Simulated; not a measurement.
# Energy of Al2O3 along a strain of the cell

System: Al2O3 (P-6m2, 5 atoms in the cell).
Method: DFT LDA, scalar-relativistic, plane waves, PAW, no spin polarisation.

The 5 runs differ only in the geometry, by a strain of the cell at fixed fractional positions. Against run 3, the strain is εzz = η. The structure derives from a Materials Project entry.

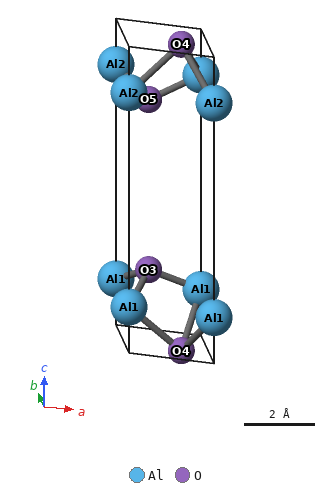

Figure 1. The structure of run 3 (ball-and-stick view of the cell of the calculation, seen at an oblique angle; atoms are numbered from 1 in the order of the input).

## Input of run 3
```yaml
crystal:
  lattice:
    - [2.6535789524, 0.0, 0.0]
    - [-1.3267894762, 2.2980667837, 0.0]
    - [0.0, 0.0, 9.33675446]
  atoms:
    - { symbol: Al, position: [0.0, 0.0, 0.14999233] }
    - { symbol: Al, position: [0.0, 0.0, 0.85000767] }
    - { symbol: O, position: [0.3333333333, 0.6666666667, 0.22231692] }
    - { symbol: O, position: [0.6666666667, 0.3333333333, 0.0] }
    - { symbol: O, position: [0.3333333333, 0.6666666667, 0.77768308] }
basis:
  ecutwfc: 420
kpoints:
  mp_grid: { grid: [9, 9, 4] }
hamiltonian:
  xc: lda
scf:
  occupations: { method: gaussian, width: 0.05 }
output:
  forces: true
  stress: true
  eigenvalues: true
```

Command:
```bash
dft run input.yaml --threads 1 --pin off --max-ram 1228MiB --backend cpu --events-out ev --progress --plain --runs-dir out
```

Lattice vectors (Å) and fractional positions of run 3:
```
   2.653579    0.000000    0.000000
  -1.326789    2.298067    0.000000
   0.000000    0.000000    9.336754
Al  0.000000  0.000000  0.149992
Al  0.000000  0.000000  0.850008
O   0.333333  0.666667  0.222317
O   0.666667  0.333333  0.000000
O   0.333333  0.666667  0.777683
```

Run 2 differs from it as follows:
```diff
-    - [0.0, 0.0, 9.33675446]
+    - [0.0, 0.0, 8.9632842816]
```

## Results, with one run withheld

```tsv
run	strain parameter η (%)	free energy per atom, from the lowest run given (meV)	pressure (GPa)	gap on the mesh (eV)
1	−8.0000	93.02	46.81	6.92
2	−4.0000	?	?	?
3	0.0000	0.00	29.83	6.81
4	4.0000	5.96	23.35	6.17
5	8.0000	40.53	17.91	5.40
```

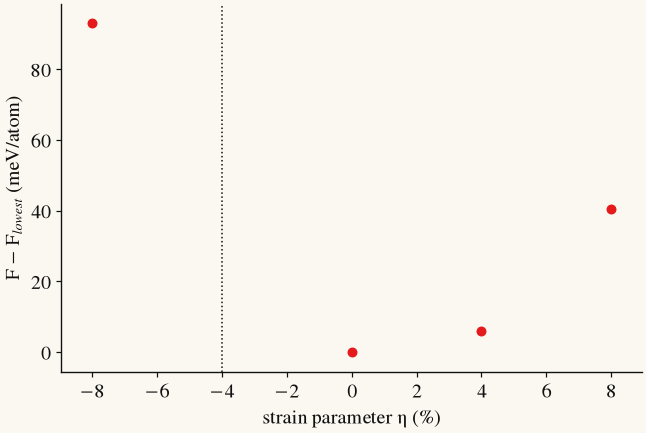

Figure 2. Free energy per atom of the runs given; the dotted line marks run 2.

Fit the runs given and predict run 2.

A quadratic polynomial in the coordinate, fitted to the 4 runs given, misses them by at most 1.39 meV per atom. With x = η − 1.0000, it reads F = −1.165 − 1.1776 x + 1.0298 x² (meV per atom). At run 2 it gives 30.47 meV per atom, and the run itself gives 27.18. The fit has its minimum at η = 1.5718 %. The gap on the mesh lies between 5.40 eV (run 5) and 7.02 eV (run 2); run 2 has 7.02 eV. These are gaps of this functional on this mesh, which can miss the band edges; they aren't the measured gap.

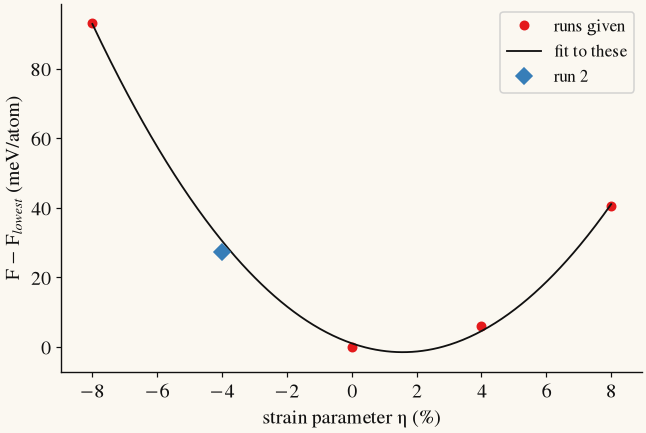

Figure 3. The fit and the withheld run.

## Output, shortened to warnings, some set-up lines, iterations and results (run 2)
```
Basis set: ecut = 420 eV, 1091 PW (Γ)
Symmetry: 12 space group operations
k-points: 36 of 324 (time reversal used)
Initial density: superposition of atomic densities (neutral atoms: chi_scale 0, normalization atom), corrected by the library's trained network
[...]
SCF iter   1: F=—  HF=-2697.486162 eV  |F-HF|=—  |Δ(HF+E_count)|=         —  Δρ=1.59e-2  dr2=1.26e-1  ethr=1.77e-3  ⟨swp⟩=8.6  Hψ=4530  notcnv=0
SCF iter   2: F=—  HF=-2697.449306 eV  |F-HF|=—  |Δ(HF+E_count)|=   3.69e-2  Δρ=6.29e-3  dr2=1.01e-2  ethr=5.26e-4  ⟨swp⟩=3.5  Hψ=1658  notcnv=0  defer=36
SCF iter   3: F=—  HF=-2697.445970 eV  |F-HF|=—  |Δ(HF+E_count)|=   3.34e-3  Δρ=1.79e-3  dr2=7.92e-4  ethr=4.22e-5  ⟨swp⟩=2.8  Hψ=1328  notcnv=0
SCF iter   4: F=—  HF=-2697.445855 eV  |F-HF|=—  |Δ(HF+E_count)|=   1.15e-4  Δρ=9.12e-4  dr2=3.72e-4  ethr=3.30e-6  ⟨swp⟩=2.7  Hψ=1103  notcnv=0
SCF iter   5: F=—  HF=-2697.445759 eV  |F-HF|=—  |Δ(HF+E_count)|=   9.58e-5  Δρ=1.16e-4  dr2=3.74e-6  ethr=1.55e-6  ⟨swp⟩=2.9  Hψ=1076  notcnv=0
SCF iter   6: F=—  HF=-2697.445759 eV  |F-HF|=—  |Δ(HF+E_count)|=   3.92e-7  Δρ=3.69e-5  dr2=2.79e-7  ethr=1.56e-8  ⟨swp⟩=2.9  Hψ=1126  notcnv=0
SCF iter   7: F=-2697.445759 eV  HF=-2697.445759 eV  |F-HF|=4.34e-9  |Δ(HF+E_count)|=   1.57e-7  Δρ=6.64e-6  dr2=1.10e-8  ethr=4.17e-10  ⟨swp⟩=8.6  Hψ=3198  notcnv=0
SCF 1 converged in 7 iterations: F = -2697.445759 eV  dr2 = 1.10e-8
SCF converged after 7 iterations
Free energy (F): -2697.445759 eV
Harris-Foulkes:  -2697.445759 eV  (|F-HF|=4.34e-9)
Internal energy: -2697.445759 eV  (E = F + TS)
E sigma→0 (E₀):  -2697.445759 eV
Fermi energy:    6.631911 eV
--- Per-component energies (eV) ---
  E_band       = -80.391318
  E_kinetic    = 605.437930
  E_local      = -2702.910062  (includes V_loc(G=0)·N_el)
  E_nonlocal   = 174.871228
  E_hartree    = 1159.001440
  E_xc         = -306.038194
  E_vxc        = -350.728830  (∫ρ·V_xc dr)
  E_paw        = -1334.323797  (= ΣΔE_a)
  E_vpaw       = -125.077155  (= ΣTr[D̂ρ^β])
  E_aug_tail   = 0.007921  (compensation charges beyond the density's cutoff)
  E_ewald      = -293.894421
  E_core_change = 0.402198  (= ΣΔE_core)
  E_smearing   = -0.000000  (= −TS)
  E_closure    = -0.000000  (closes the sum)
  Σ components = -2697.445759   (vs F -2697.445759, Δ=0.00e0)
--- Forces (eV/Å), atoms counted from 1 ---
  atom   1  Al    -0.00000000     0.00000000    -1.87937685
  atom   2  Al    -0.00000000     0.00000000     1.87937685
  atom   3  O      0.00000000    -0.00000000     2.64518325
  atom   4  O     -0.00000000     0.00000000     0.00000000
  atom   5  O      0.00000000    -0.00000000    -2.64518325
  max |Σ_I F_I| component: 3.33e-16 eV/Å
--- Stress (GPa, compression-positive) ---
       48.337939       0.000000       0.000000
        0.000000      48.337939       0.000000
        0.000000       0.000000      16.020364
  P = ⅓ Tr σ = 37.5654 GPa (375.654 kbar)
```

Cost: 5 timed runs behind this (LDA single point; inputs of 5 atoms) needed 2.3 to 2.8 s of wall time each (median 2.6 s), on one thread (processor not recorded). The program was a development build.
